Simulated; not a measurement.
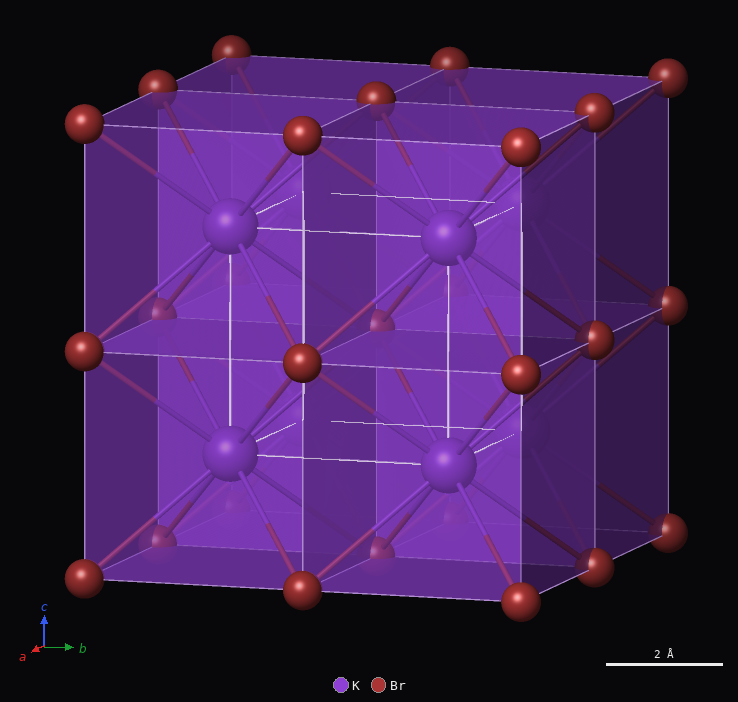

Figure: polyhedral view slightly off an axis. The frame is the conventional unit cell; atoms at its boundary are shown with their periodic copies. A few atoms beyond the faces are included.

The box has a = 3.98 Å, b = 3.98 Å, c = 3.98 Å, α = 90.00°, β = 90.00°, γ = 90.00°.

The composition is KBr.

**Determine the space group.**

Pm-3m (No. 221), with K on 1a and Br on 1b.

**Give the prototype.**

Caesium chloride (CsCl, B2) type.

**What lies around K?**

Each K has eight Br in a cubic arrangement at about 3.4 Å.

**What is Br bonded to?**

Eight K in a cubic arrangement at about 3.4 Å.

**How are the polyhedra built and linked?**

The polyhedra are KBr8 cubes; they share corners, edges and faces.

The structure was taken from a structure listed in the Materials Project. Earlier steps of the study may have refined or changed the cell and positions. A calculation with the program used it as input.

Time and hardware: the run behind this (2 atoms in its input) took 58 s of wall time on 2 threads of Arm Neoverse V2, with a peak memory of 1.3 GiB. The host was shared, so the time is rough. The program was a development build.
